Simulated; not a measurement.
# W2C: from a guess to a relaxed structure, part 2 of 3

Aim: relax a trial structure of W2C and see where it ends.

DFT PBE, scalar-relativistic, plane waves, PAW. Earlier steps stand in the parts before.

### Step 3. Final relaxation

Contents of input.yaml:

```yaml
crystal:
  lattice:
    - [5.25685395, 0.0, 0.0]
    - [-2.62842698, 4.55256907, 0.0]
    - [0.0, 0.0, 4.77941179]
  atoms:
    - { symbol: W, position: [0.667974, 0.667974, 0.247896] }
    - { symbol: W, position: [0.332026, 0.332026, 0.752104] }
    - { symbol: W, position: [0.0, 0.332026, 0.247896] }
    - { symbol: W, position: [0.332026, 0.0, 0.247896] }
    - { symbol: W, position: [0.667974, 0.0, 0.752104] }
    - { symbol: W, position: [0.0, 0.667974, 0.752104] }
    - { symbol: C, position: [0.0, 0.0, 0.0] }
    - { symbol: C, position: [0.66666667, 0.33333333, 0.5] }
    - { symbol: C, position: [0.33333333, 0.66666667, 0.5] }
basis:
  ecutwfc: 420
kpoints:
  mp_grid: { grid: [12, 12, 8] }
hamiltonian:
  xc: pbe
scf:
  occupations: { method: gaussian, width: 0.1 }
output:
  forces: true
  stress: true
  eigenvalues: true
  write_density: true
  write_potential: true
  elf: true
  volumetric_format: npy
relax:
  adjacent_minimum: "off"
  f_tol: 0.01
  max_steps: 80
  cell: { stress_tol: 0.05 }
```

On the command line:

```console
$ dft run input.yaml --threads 1 --pin off --max-ram 2560MiB --backend cpu --events-out ev --progress --plain --runs-dir out
```

Output:

```text
Warning: RAYON_NUM_THREADS=1 ignored (pool sized by the plan → 1); use --threads N
Engine: dft, x86_64-unknown-linux-gnu
Pseudopotentials: kind: paw
Pseudopotential: W, paw, valence charge 14, recommended cutoff 420 eV (normal), W.paw
Pseudopotential: C, paw, valence charge 4, recommended cutoff 420 eV (normal), C.paw
Functional definition: PBE
  parameter kappa = 0.804
  parameter beta = 0.06672455060314922
  exchange = pbe_x(kappa = kappa, mu = beta*pi^2/3)
  correlation = pbe_c(beta = beta)
Crystal: 9 atoms, lattice volume = 114.382 Å³
Basis set: ecut = 420 eV, 2241 PW (Γ), exchange–correlation on 72×72×64 points (8 copies of the dense FFT grid, shifted against one another)
Bands: 58, of which v1, the nominal top of the filled ones, is band 48 counted from 1 (47 counted from 0)
Symmetry: 12 space group operations
Space group: P-31m (ITA 162), of the structure as read, at distance tolerance 4.9e-5 Å
k-points: 131 of 1152
Non-local potential: W, projectors of the file, l = 0: 3, l = 1: 2, l = 2: 2, l = 3: 1
Non-local potential: C, projectors of the file, l = 0: 2, l = 1: 2, l = 2: 1
PAW form: soft (Blöchl's): semilocal exchange-correlation on the pseudo side does not see the compensation charge
PAW one-centre angular grid: W, 590 points (default); XC on 64 Gauss nodes
PAW one-centre angular grid: C, 110 points (default); XC on 64 Gauss nodes
Initial density: superposition of atomic densities (neutral atoms: chi_scale 0, normalization atom), corrected by the library's trained network
Initial wavefunctions: pseudopotential atomic-orbital guess
Functional: x = pbe(κ = 0.804, μ = 0.2195149727645171), c = pbe(β = 0.06672455060314922)
SCF iter   1: F=—  HF=-63061.920236 eV  |F-HF|=—  |Δ(HF+E_count)|=         —  Δρ=6.00e-3  dr2=2.12e-2  ethr=1.77e-3  ⟨swp⟩=5.3  Hψ=28422  notcnv=0
preconditioner: auto → Kerker (q_TF=auto, 2.650 Å⁻¹)  [metal: Δε(μ)=0.007 eV  Ē_g=6.945 eV  σ=0.100 eV  W_gap=0.04  n_scr=28 (ndim 8)  ℏωp=24.1 eV  f_vac=0.000  D(μ)=5.60/eV (n_scr^D=58)]
SCF iter   2: F=—  HF=-63061.921076 eV  |F-HF|=—  |Δ(HF+E_count)|=   8.40e-4  Δρ=3.36e-3  dr2=6.14e-3  ethr=2.21e-5  ⟨swp⟩=2.1  Hψ=10915  notcnv=0
SCF iter   3: F=—  HF=-63061.922526 eV  |F-HF|=—  |Δ(HF+E_count)|=   1.45e-3  Δρ=4.43e-4  dr2=1.73e-4  ethr=6.40e-6  ⟨swp⟩=2.0  Hψ=9939  notcnv=0
SCF iter   4: F=—  HF=-63061.922544 eV  |F-HF|=—  |Δ(HF+E_count)|=   1.80e-5  Δρ=7.38e-5  dr2=8.57e-6  ethr=1.80e-7  ⟨swp⟩=2.0  Hψ=10206  notcnv=0
SCF iter   5: F=—  HF=-63061.922507 eV  |F-HF|=—  |Δ(HF+E_count)|=   3.65e-5  Δρ=1.80e-5  dr2=4.34e-7  ethr=8.92e-9  ⟨swp⟩=2.0  Hψ=9691  notcnv=0
SCF iter   6: F=-63061.922507 eV  HF=-63061.922507 eV  |F-HF|=1.99e-9  |Δ(HF+E_count)|=   2.71e-8  Δρ=3.13e-6  dr2=1.00e-8  ethr=1.04e-10  ⟨swp⟩=14.2  Hψ=52377  notcnv=0
SCF 1 converged in 6 iterations: F = -63061.922507 eV  dr2 = 1.00e-8
relax step   1: F+E_penalty+E_count = -63061.92250731 eV  Δ(F+E_penalty+E_count) = +0.000e0 eV  max|allowed force component| = 1.069e-2 eV/Å  Δτ_max = 0.0000 Å  P = -1.999 GPa  Ω = 114.382 Å³  (6 SCF iters, dr2 threshold 1.00e-7 eV, accepted)
Crystal: 9 atoms, lattice volume = 113.074 Å³
Basis set: ecut = 420 eV, 2205 PW (Γ), exchange–correlation on 72×72×64 points (8 copies of the dense FFT grid, shifted against one another)
Initial density: handed on by an earlier stage of this run
Initial wavefunctions: those handed on with the density
iter 1 solved again at ethr=6.89e-6 eV; its pass at ethr=3.10e-3 eV (dr2=6.61e-3 eV) is discarded
SCF iter   1: F=—  HF=-63061.926660 eV  |F-HF|=—  |Δ(HF+E_count)|=         —  Δρ=2.10e-3  dr2=7.17e-3  ethr=6.89e-6  ⟨swp⟩=1.0  Hψ=33174  notcnv=0
preconditioner: auto → Kerker (q_TF=auto, 2.655 Å⁻¹)  [metal: Δε(μ)=0.003 eV  Ē_g=7.012 eV  σ=0.100 eV  W_gap=0.02  n_scr=28 (ndim 8)  ℏωp=24.2 eV  f_vac=0.000  D(μ)=5.57/eV (n_scr^D=58)]
SCF iter   2: F=—  HF=-63061.925265 eV  |F-HF|=—  |Δ(HF+E_count)|=   1.39e-3  Δρ=9.20e-4  dr2=1.60e-3  ethr=6.89e-6  ⟨swp⟩=2.0  Hψ=9441  notcnv=0
SCF iter   3: F=—  HF=-63061.924846 eV  |F-HF|=—  |Δ(HF+E_count)|=   4.19e-4  Δρ=1.87e-4  dr2=9.15e-5  ethr=1.66e-6  ⟨swp⟩=2.0  Hψ=10666  notcnv=0
SCF iter   4: F=—  HF=-63061.924792 eV  |F-HF|=—  |Δ(HF+E_count)|=   5.41e-5  Δρ=3.32e-5  dr2=1.40e-6  ethr=9.53e-8  ⟨swp⟩=2.0  Hψ=10321  notcnv=0
iter 5 did not close the SCF: its close was put off for the readings that it lacked (scf_convergence_deferred on its scf_iter line)
SCF iter   5: F=-63061.924792 eV  HF=-63061.924792 eV  |F-HF|=6.33e-8  |Δ(HF+E_count)|=   1.64e-7  Δρ=8.81e-6  dr2=1.13e-7  ethr=1.46e-9  ⟨swp⟩=2.0  Hψ=10835  notcnv=0
SCF iter   6: F=-63061.924792 eV  HF=-63061.924792 eV  |F-HF|=2.38e-9  |Δ(HF+E_count)|=   1.97e-8  Δρ=1.71e-6  dr2=3.99e-9  ethr=1.18e-10  ⟨swp⟩=7.4  Hψ=48902  notcnv=0
the search or the solves at the SCF's close seem to have found levels that the self-consistency loop had missed (the run counts 1). By its estimate they hold under 1e-12 electrons; where the run keeps them, the occupations were computed again with them
SCF 2 converged in 6 iterations: F = -63061.924792 eV  dr2 = 3.99e-9
relax step   2: F+E_penalty+E_count = -63061.92479177 eV  Δ(F+E_penalty+E_count) = -2.284e-3 eV  max|allowed force component| = 4.579e-2 eV/Å  Δτ_max = 0.0043 Å  P = +1.799 GPa  Ω = 113.074 Å³  energy of the carried Pulay correction = +1.700e-3 eV  (6 SCF iters, dr2 threshold 9.00e-7 eV, accepted)
Crystal: 9 atoms, lattice volume = 113.704 Å³
iter 1 solved again at ethr=2.21e-6 eV; its pass at ethr=3.10e-3 eV (dr2=2.12e-3 eV) is discarded
SCF iter   1: F=—  HF=-63061.928436 eV  |F-HF|=—  |Δ(HF+E_count)|=         —  Δρ=1.02e-3  dr2=1.95e-3  ethr=2.21e-6  ⟨swp⟩=2.0  Hψ=33185  notcnv=0
preconditioner: auto → Kerker (q_TF=auto, 2.652 Å⁻¹)  [metal: Δε(μ)=0.002 eV  Ē_g=6.965 eV  σ=0.100 eV  W_gap=0.01  n_scr=28 (ndim 8)  ℏωp=24.1 eV  f_vac=0.000  D(μ)=5.60/eV (n_scr^D=58)]
SCF iter   2: F=—  HF=-63061.928079 eV  |F-HF|=—  |Δ(HF+E_count)|=   3.57e-4  Δρ=4.87e-4  dr2=5.47e-4  ethr=2.04e-6  ⟨swp⟩=2.0  Hψ=9217  notcnv=0
SCF iter   3: F=—  HF=-63061.927905 eV  |F-HF|=—  |Δ(HF+E_count)|=   1.74e-4  Δρ=1.10e-4  dr2=4.46e-5  ethr=5.70e-7  ⟨swp⟩=2.0  Hψ=10680  notcnv=0
iter 4 did not close the SCF: its close was put off for the readings that it lacked (scf_convergence_deferred on its scf_iter line)
SCF iter   4: F=-63061.927893 eV  HF=-63061.927893 eV  |F-HF|=3.18e-7  |Δ(HF+E_count)|=   1.22e-5  Δρ=2.34e-5  dr2=6.19e-7  ethr=4.65e-8  ⟨swp⟩=2.0  Hψ=10460  notcnv=0
iter 5 did not close the SCF: its close was put off for the readings that it lacked (scf_convergence_deferred on its scf_iter line)
SCF iter   5: F=-63061.927893 eV  HF=-63061.927893 eV  |F-HF|=2.21e-8  |Δ(HF+E_count)|=   9.83e-8  Δρ=5.94e-6  dr2=5.15e-8  ethr=6.45e-10  ⟨swp⟩=2.0  Hψ=10921  notcnv=0
SCF iter   6: F=-63061.927893 eV  HF=-63061.927893 eV  |F-HF|=3.86e-10  |Δ(HF+E_count)|=   8.05e-9  Δρ=9.74e-7  dr2=1.17e-9  ethr=5.37e-11  ⟨swp⟩=6.3  Hψ=45635  notcnv=0
SCF 3 converged in 6 iterations: F = -63061.927893 eV  dr2 = 1.17e-9
relax step   3: F+E_penalty+E_count = -63061.92789289 eV  Δ(F+E_penalty+E_count) = -3.101e-3 eV  max|allowed force component| = 6.284e-3 eV/Å  Δτ_max = 0.0035 Å  P = -0.042 GPa  Ω = 113.704 Å³  energy of the carried Pulay correction = +8.780e-4 eV  (6 SCF iters, dr2 threshold 9.00e-7 eV, accepted)
[... 11 lines left out ...]
relax step   4: F+E_penalty+E_count = -63061.92788799 eV  Δ(F+E_penalty+E_count) = +4.896e-6 eV  max|allowed force component| = 1.414e-2 eV/Å  Δτ_max = 0.0012 Å  P = -0.005 GPa  Ω = 113.696 Å³  energy of the carried Pulay correction = +8.890e-4 eV  (6 SCF iters, rejected (line search))
[... 10 lines left out ...]
relax step   5: F+E_penalty+E_count = -63061.92791920 eV  Δ(F+E_penalty+E_count) = -2.631e-5 eV  max|allowed force component| = 6.999e-4 eV/Å  Δτ_max = 0.0005 Å  P = -0.003 GPa  Ω = 113.694 Å³  energy of the carried Pulay correction = +8.916e-4 eV  (6 SCF iters, accepted)
Initial wavefunctions: pseudopotential atomic-orbital guess (no wavefunctions were taken with the density)
iter 1 solved again at ethr=5.21e-9 eV; its pass at ethr=3.10e-3 eV (dr2=5.00e-6 eV) is discarded
SCF iter   1: F=—  HF=-63061.927049 eV  |F-HF|=—  |Δ(HF+E_count)|=         —  Δρ=2.61e-5  dr2=1.27e-7  ethr=5.21e-9  ⟨swp⟩=4.0  Hψ=53406  notcnv=0
SCF iter   2: F=—  HF=-63061.927018 eV  |F-HF|=—  |Δ(HF+E_count)|=   3.16e-5  Δρ=1.40e-5  dr2=3.18e-8  ethr=1.32e-10  ⟨swp⟩=2.0  Hψ=10665  notcnv=0
SCF iter   3: F=—  HF=-63061.927018 eV  |F-HF|=—  |Δ(HF+E_count)|=   3.43e-8  Δρ=1.06e-6  dr2=3.30e-10  ethr=3.31e-11  ⟨swp⟩=2.7  Hψ=13987  notcnv=0
iter 4 did not close the SCF: its close was put off for the readings that it lacked (scf_convergence_deferred on its scf_iter line)
SCF iter   4: F=-63061.927018 eV  HF=-63061.927018 eV  |F-HF|=3.64e-11  |Δ(HF+E_count)|=  2.26e-10  Δρ=1.04e-7  dr2=7.20e-12  ethr=1.00e-12  ⟨swp⟩=2.1  Hψ=9458  notcnv=0
iter 5 did not close the SCF: its close was put off for the readings that it lacked (scf_convergence_deferred on its scf_iter line)
SCF iter   5: F=-63061.927018 eV  HF=-63061.927018 eV  |F-HF|=1.46e-11  |Δ(HF+E_count)|=    0.00e0  Δρ=2.61e-8  dr2=8.98e-13  ethr=1.00e-12  ⟨swp⟩=1.0  Hψ=7598  notcnv=0
iter 6 did not close the SCF: its close was put off for the readings that it lacked (scf_convergence_deferred on its scf_iter line)
SCF iter   6: F=-63061.927018 eV  HF=-63061.927018 eV  |F-HF|=3.64e-11  |Δ(HF+E_count)|=  7.28e-12  Δρ=1.24e-8  dr2=1.86e-13  ethr=1.00e-12  ⟨swp⟩=1.0  Hψ=7598  notcnv=0
iter 7 did not close the SCF: its close was put off for the readings that it lacked (scf_convergence_deferred on its scf_iter line)
SCF iter   7: F=-63061.927018 eV  HF=-63061.927018 eV  |F-HF|=1.46e-11  |Δ(HF+E_count)|=  7.28e-12  Δρ=6.31e-9  dr2=6.59e-14  ethr=1.00e-12  ⟨swp⟩=1.0  Hψ=7598  notcnv=0
SCF iter   8: F=-63061.927018 eV  HF=-63061.927018 eV  |F-HF|=7.28e-12  |Δ(HF+E_count)|=  2.91e-11  Δρ=1.02e-9  dr2=1.41e-15  ethr=1.00e-12  ⟨swp⟩=3.0  Hψ=21138  notcnv=0
SCF 6 converged in 8 iterations: F = -63061.927018 eV  dr2 = 1.41e-15
relax step   6: F+E_penalty+E_count = -63061.92701758 eV  Δ(F+E_penalty+E_count) = +9.016e-4 eV  max|allowed force component| = 6.869e-4 eV/Å  Δτ_max = 0.0000 Å  P = -0.010 GPa  Ω = 113.694 Å³  stress off target by 1.09e-2 GPa  SCF on the basis re-selected at this cell (its energy is not comparable with the rows above)  (8 SCF iters)
basis re-selected at this cell: Δ(F+E_penalty+E_count) = +9.016e-4 eV, ΔP = -0.008 GPa vs the last step (what re-selecting the basis moved, of the pressure what is left beyond the Pulay correction that the steps carried, after the strain that the cell walked since its last selection, with what the two solves' SCF thresholds leave and, on support functions, any second-order correction that the steps lacked; it is no measure of the basis error at this ecutwfc). This SCF's stress stands 1.09e-2 GPa from its target on what of the cell is left free (relax.cell.stress_tol is 5.00e-2 GPa) and its largest allowed force component is 6.87e-4 eV/Å (relax.f_tol is 1.00e-2 eV/Å): within both
SCF converged after 8 iterations
Free energy (F): -63061.927018 eV
Harris-Foulkes:  -63061.927018 eV  (|F-HF|=7.28e-12)
Internal energy: -63061.899037 eV  (E = F + TS)
E sigma→0 (E₀):  -63061.913027 eV
Entropy (-TS):   -0.027981 eV (-3.109 meV/atom)
Fermi energy:    21.280394 eV
--- Per-component energies (eV) ---
  E_band       = -501.707438
  E_kinetic    = 2977.816339
  E_local      = -4040.767768  (includes V_loc(G=0)·N_el)
  E_nonlocal   = 80.016769
  E_hartree    = 1433.596678
  E_xc         = -1749.433725
  E_vxc        = -1616.305503  (∫ρ·V_xc dr)
  E_paw        = -51671.889016  (= ΣΔE_a)
  E_vpaw       = -769.660283  (= ΣTr[D̂ρ^β])
  E_aug_tail   = -0.000349  (compensation charges beyond the density's cutoff)
  E_ewald      = -10091.237966
  E_smearing   = -0.027981  (= −TS)
  E_closure    = 0.000000  (closes the sum)
  Σ components = -63061.927018   (vs F -63061.927018, Δ=0.00e0)
--- Forces (eV/Å), atoms counted from 1 ---
  atom   1  W     -0.00008141    -0.00014100     0.00068694
  atom   2  W      0.00008141     0.00014100    -0.00068694
  atom   3  W     -0.00008141     0.00014100     0.00068694
  atom   4  W      0.00016281     0.00000000     0.00068694
  atom   5  W     -0.00016281    -0.00000000    -0.00068694
  atom   6  W      0.00008141    -0.00014100    -0.00068694
  atom   7  C      0.00000000     0.00000000     0.00000000
  atom   8  C      0.00000000    -0.00000000     0.00000000
  atom   9  C     -0.00000000     0.00000000     0.00000000
  max |Σ_I F_I| component: 2.93e-18 eV/Å
--- Stress (GPa, compression-positive) ---
       -0.010943       0.000000       0.000000
        0.000000      -0.010943       0.000000
        0.000000       0.000000      -0.008774
  P = ⅓ Tr σ = -0.0102 GPa (-0.102 kbar)
--- Band table (eV; the first three rows and the last of 131) ---
  k-point 0: bands = ["-53.2804", "-53.2120", "-53.2089", "-53.2089", "-53.2074", "-53.2074", "-18.1499", "-17.8240", "-17.7168", "-17.7168", "-17.7005", "-17.7005", "-17.6484", "-17.5726", "-17.5381", "-17.4951", "-17.4951", "-17.4745", "-17.4745", "-17.2507", "-17.2507", "-17.1579", "-17.1579", "-17.0867", "6.4923", "8.8947", "9.6371", "12.8879", "14.5466", "14.5466", "14.8564", "14.8564", "15.2667", "15.5192", "15.5192", "16.0701", "16.3601", "17.3556", "17.8493", "17.8493", "18.9685", "18.9685", "19.2846", "19.6807", "20.1089", "20.1089", "20.1314", "20.1314", "20.6820", "20.6820", "21.5493", "22.6617", "22.6617", "23.4946", "23.6411", "23.6411", "23.7911", "23.7911"]
  k-point 1: bands = ["-53.2778", "-53.2146", "-53.2089", "-53.2089", "-53.2074", "-53.2074", "-18.1234", "-17.8135", "-17.8031", "-17.8031", "-17.6349", "-17.6349", "-17.6340", "-17.5886", "-17.5491", "-17.5381", "-17.5381", "-17.4188", "-17.4188", "-17.2420", "-17.2420", "-17.1562", "-17.1562", "-17.1158", "6.6002", "8.9077", "9.5027", "12.9700", "14.0549", "14.0549", "15.1927", "15.2909", "15.2909", "15.5491", "15.5491", "16.0146", "16.5142", "17.4758", "17.9585", "17.9585", "18.8754", "18.8754", "19.1623", "19.6061", "19.6734", "19.6734", "20.5593", "20.5593", "20.9605", "20.9605", "21.4159", "22.6333", "22.6333", "23.0400", "23.6184", "23.6184", "23.7769", "23.7769"]
  k-point 2: bands = ["-53.2705", "-53.2220", "-53.2090", "-53.2090", "-53.2073", "-53.2073", "-18.0493", "-17.8845", "-17.8845", "-17.7835", "-17.6581", "-17.6581", "-17.6386", "-17.5888", "-17.5805", "-17.5008", "-17.5008", "-17.3713", "-17.3713", "-17.2257", "-17.2257", "-17.1958", "-17.1469", "-17.1469", "6.9087", "8.9393", "9.1353", "13.1812", "13.5581", "13.5581", "15.0068", "15.2197", "15.2197", "15.8981", "16.0759", "16.0759", "16.9445", "17.7786", "18.1979", "18.1979", "18.6955", "18.6955", "18.9118", "19.3071", "19.3071", "19.4175", "20.8675", "21.1005", "21.1005", "21.4901", "21.4901", "22.2007", "22.5853", "22.5853", "23.3837", "23.3837", "23.7734", "23.7734"]
  k-point 130: bands = ["-53.2406", "-53.2384", "-53.2384", "-53.2026", "-53.2026", "-53.2026", "-18.0217", "-17.8268", "-17.8268", "-17.7481", "-17.7481", "-17.6948", "-17.6948", "-17.6165", "-17.4864", "-17.4761", "-17.3981", "-17.3981", "-17.3506", "-17.3506", "-17.2976", "-17.2562", "-17.1127", "-17.1127", "8.1720", "8.4287", "8.4287", "13.0892", "13.0892", "13.6121", "15.2497", "15.2497", "15.3989", "15.9589", "16.2393", "16.2393", "16.8107", "16.8107", "17.3267", "17.4147", "18.0019", "18.0019", "18.8427", "18.8427", "18.8858", "21.5157", "21.5157", "21.9217", "21.9503", "22.2386", "22.2386", "22.5807", "22.5807", "22.9011", "23.8867", "23.8867", "23.9545", "23.9876"]
--- Relaxed structure (5 steps of the walk, 4 accepted, 1 SCFs on fresh bases) ---
  F+E_penalty+E_count = -63061.92701758 eV   max|allowed force component| = 6.869e-4 eV/Å   (the final SCF, on the basis selected at the relaxed cell)
  cell:  # Å, volume = 113.6938 Å³
    - [5.242686199116793, 2.878971173893586e-9, -3.239211749442581e-19]
    - [-2.6213431020516587, 4.540299431065739, -3.239211743280688e-19]
    - [-2.945017485568427e-19, -5.100919914183249e-19, 4.776376973374327]
  atoms:
    - { symbol: W, position: [0.6680232968295321, 0.6680232968295322, 0.24777671450992644] }
    - { symbol: W, position: [0.33197670317046774, 0.3319767031704677, 0.7522232854900733] }
    - { symbol: W, position: [-2.772773848293527e-17, 0.33197670317046774, 0.24777671450992644] }
    - { symbol: W, position: [0.3319767031704678, -1.269220994787282e-20, 0.24777671450992644] }
    - { symbol: W, position: [0.6680232968295321, 7.399917784153325e-21, 0.7522232854900733] }
    - { symbol: W, position: [-5.542664070953728e-17, 0.6680232968295321, 0.7522232854900733] }
    - { symbol: C, position: [-1.621856934914842e-20, -2.6461302583658674e-21, -2.2684845335026126e-20] }
    - { symbol: C, position: [0.6666666666666666, 0.3333333333333333, 0.4999999999999999] }
    - { symbol: C, position: [0.3333333333333333, 0.6666666666666666, 0.4999999999999999] }
```

Wall time 2.7 min (1 thread of Intel Xeon 6975P-C (Granite Rapids), shared host); peak memory 0.86 GiB.

Relaxation path:

```
step  E - E(step 1) (eV/cell)  largest force component (eV/Å)  pressure (GPa)  volume (Å³)
   1                   0.0000                          0.0107           -2.00       114.38
   2                  -0.0023                          0.0458            1.80       113.07
   3                  -0.0054                          0.0063           -0.04       113.70
   4                  -0.0054                          0.0141            0.00       113.70
   5                  -0.0054                          0.0007            0.00       113.69
   6                  -0.0045                          0.0007           -0.01       113.69
```

Step 1 is the start. Step 6 repeats the geometry before it on a plane-wave basis chosen anew for that cell, so its energy need not be comparable with the rows above. Step 4 was tried and not accepted.

|  | before | after | change |
| --- | --- | --- | --- |
| a (Å) | 5.257 | 5.243 | -0.3 % |
| b (Å) | 5.257 | 5.243 | -0.3 % |
| c (Å) | 4.779 | 4.776 | -0.1 % |
| volume (Å³/atom) | 12.71 | 12.63 | -0.6 % |
| shortest distance (Å) | 2.110 | 2.105 | -0.2 % |
| space group (0.01 Å) | P-31m | P-31m | same |

The run keeps the 12 symmetry operations of the start, so it could not have lowered the symmetry.

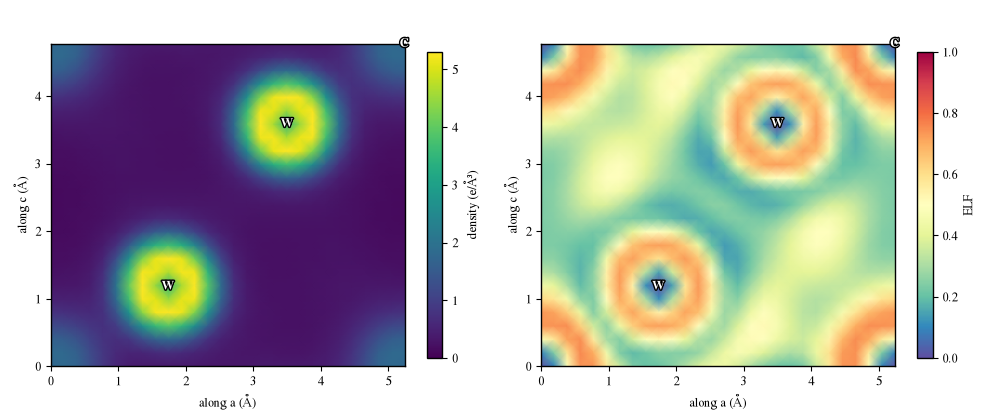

Density (left) and ELF (right) in a lattice plane of the grid's cell (edges 5.24 and 4.78 Å, at 0.000 of the third edge), which holds W and C. Only atoms in the plane are labelled. Both are smooth fields of the valence electrons: close to the nuclei they are not physical.

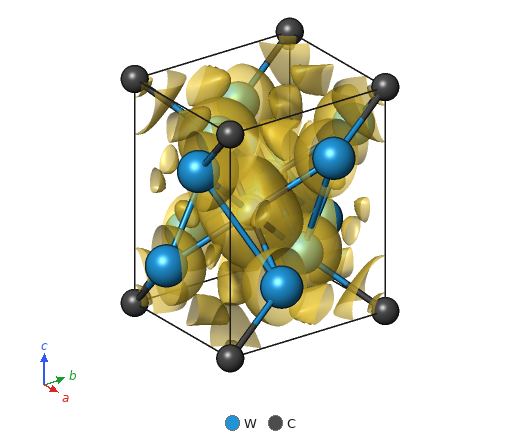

Surface of ELF = 0.46, drawn in one cell.

Maxima of ELF outside the ion cores: 0.76 in the shell around C, 0.7 Å from C; 0.52 between the atoms, 1.6 Å from W.

[end of part 2 of 3]
